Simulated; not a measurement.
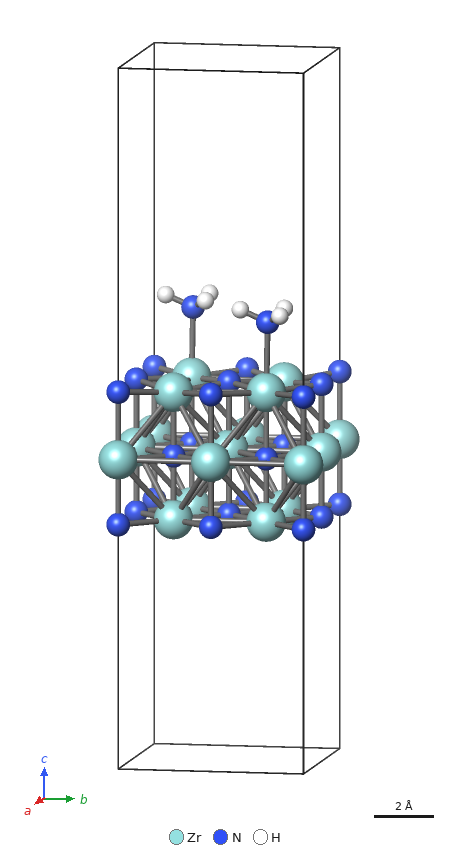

Ball-and-stick representation of a periodic structure, projected slightly off an axis. The simulation cell is drawn as a box. Cell: a = 6.448 Å, b = 6.448 Å, c = 24.165 Å, α = 90.00°, β = 90.00°, γ = 90.00°.

- The formula is Zr6H3N7.
- Content of the cell: 12 Zr, 6 H, 14 N (Z = 2).

The structure comes from a structure based on an entry of the Crystallography Open Database, from which, or from its relaxed cell, a slab was cut and an adsorbate added. The atoms were relaxed in a fixed cell with DFT PBE+D3(BJ), scalar-relativistic, plane waves, PAW, but for eight held in place.

Some atoms or directions were held in place while the rest relaxed, and force components of up to 1.4 eV/Å remain.

Cost: the PBE+D3(BJ) relaxation behind this (32 atoms in its input) needed 19 min on 4 threads of Arm Neoverse V1, with a peak memory of 2.9 GiB. The host was shared, so the time is rough. The program was a development build.
